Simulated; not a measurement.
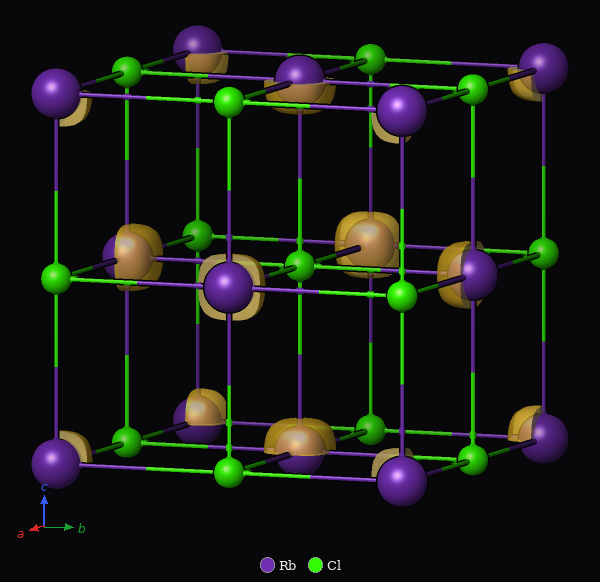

Bond-valence mismatch map for Rb+ in RbCl in space group Fm-3m: the yellow surface encloses the points where |V − 1| < 0.5 v.u. (1×1×1 cells, view slightly off an axis). Pale faces close the region where the drawn box cuts it.

At each point the valence sum V of a Rb+ ion is computed from the anions within 5 Å (s = exp((R0 − d)/b), R0 fitted to published crystal structures with b = 0.37 Å; R0: Rb+–Cl 2.624 Å). The other Rb+ ions are ignored. This is an empirical screen for pathways, not an energy calculation.

Origin of the cell: a calculation's input that goes back to an entry of the Crystallography Open Database (an earlier step may have relaxed or displaced it).

```cif
data_structure
_symmetry_space_group_name_H-M 'Fm-3m'
_symmetry_Int_Tables_number 225
_cell_length_a 6.5480
_cell_length_b 6.5480
_cell_length_c 6.5480
_cell_angle_alpha 90.000
_cell_angle_beta 90.000
_cell_angle_gamma 90.000
_cell_volume 280.75
loop_
_atom_site_label
_atom_site_type_symbol
_atom_site_symmetry_multiplicity
_atom_site_Wyckoff_symbol
_atom_site_fract_x
_atom_site_fract_y
_atom_site_fract_z
_atom_site_occupancy
Rb1 Rb 4 a 0.00000 0.00000 0.00000 1
Cl1 Cl 4 b 0.50000 0.00000 0.00000 1
```

**What pathways for Rb+ does the map suggest at this level (counting the regions that come within 0.6 Å of a Rb site)?**

No path at this level: the regions are isolated pockets that do not connect across cells.

**At which mismatch do paths open?**

No path opens below 0.7 v.u. These are grid estimates, good to about 0.1 v.u.

**What is the valence sum at the Rb sites themselves?**

1.04 v.u., against the formal 1.

The PBE single point behind this (2 atoms in its input) took 0.4 s of wall time on one thread (processor not recorded). The program was a development build.
